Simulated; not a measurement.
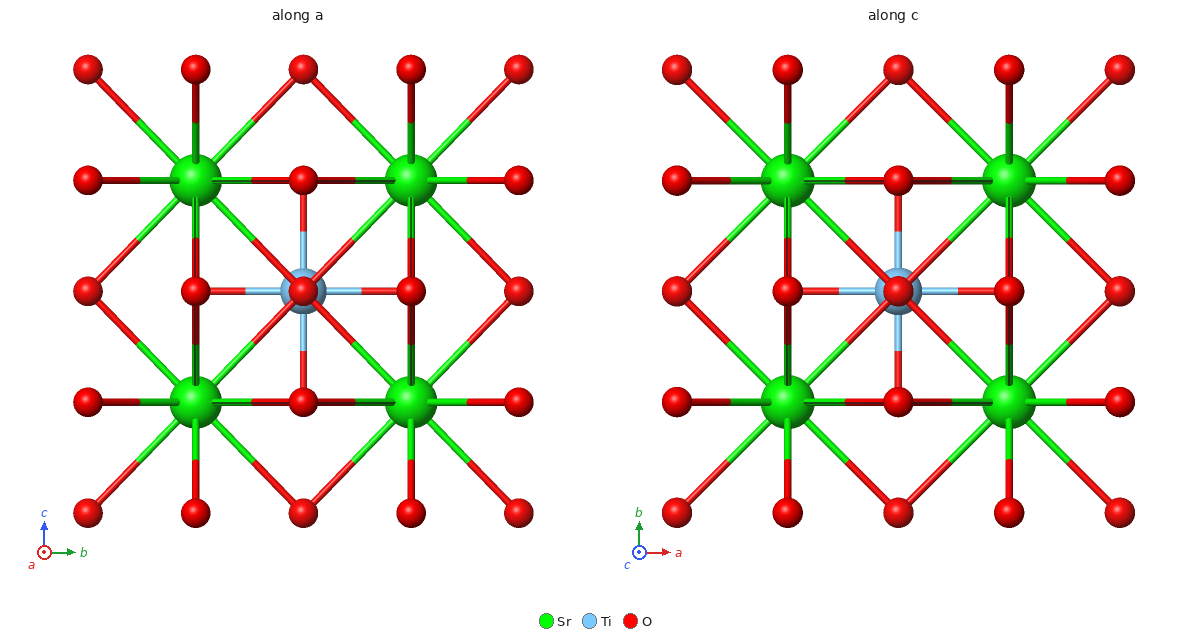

View along the a axis and along the c axis, drawn as a ball-and-stick model. The frame is the simulation cell; atoms at its boundary are shown with their periodic copies. Some atoms of the next cells are drawn as well.

The calculation's input:
```yaml
crystal:
  lattice:
    - [3.8677060746, 0.0, 0.0]
    - [0.0, 3.8677060746, 0.0]
    - [0.0, 0.0, 3.9829368095]
  atoms:
    - { symbol: Sr, position: [0.0, 0.0, 0.0] }
    - { symbol: Ti, position: [0.5, 0.5, 0.5] }
    - { symbol: O, position: [0.5, 0.5, 0.0] }
    - { symbol: O, position: [0.0, 0.5, 0.5] }
    - { symbol: O, position: [0.5, 0.0, 0.5] }
basis:
  ecutwfc: 420
kpoints:
  mp_grid: { grid: [7, 7, 7] }
  band_path: { path: [VBM, CBM], npoints: 2 }
hamiltonian:
  xc: pbe
scf:
  occupations: { method: gaussian, width: 0.02 }
output:
  forces: true
  stress: true
  eigenvalues: true
```
Run as:
```sh
dft run input.yaml --threads 4 --pin off --max-ram 10240MiB --backend cpu --events-out ev --progress --plain --runs-dir out
```

The calculation used DFT PBE, scalar-relativistic, plane waves, PAW, with plane waves up to 420 eV, a 7×7×7 k-point grid, Gaussian smearing of 0.02 eV, no spin polarisation.

> Does it come out as a metal, or with a gap?

A semiconductor at this level, with a gap of 1.83 eV, indirect; the smallest direct gap is 2.21 eV.

> What pressure does the calculation give for this cell?

The computed pressure is 4.5 GPa (compressed: it would expand). The stress isn't hydrostatic: its largest component is 6.7 GPa in size.

It goes back to a structure based on an entry of the Crystallography Open Database. The cell was then strained or its atoms displaced on purpose. It went into a calculation with the program.

At this level of theory the cell isn't at rest (compressed, at 4 GPa), so its distances can differ from those at equilibrium, the more so the softer the solid.

Timing: the PBE single point behind this (5 atoms in its input) took 5.3 s on 4 threads of Intel Xeon at 2.7 GHz, with a peak memory of 0.41 GiB. The host was shared, and the program was a development build.
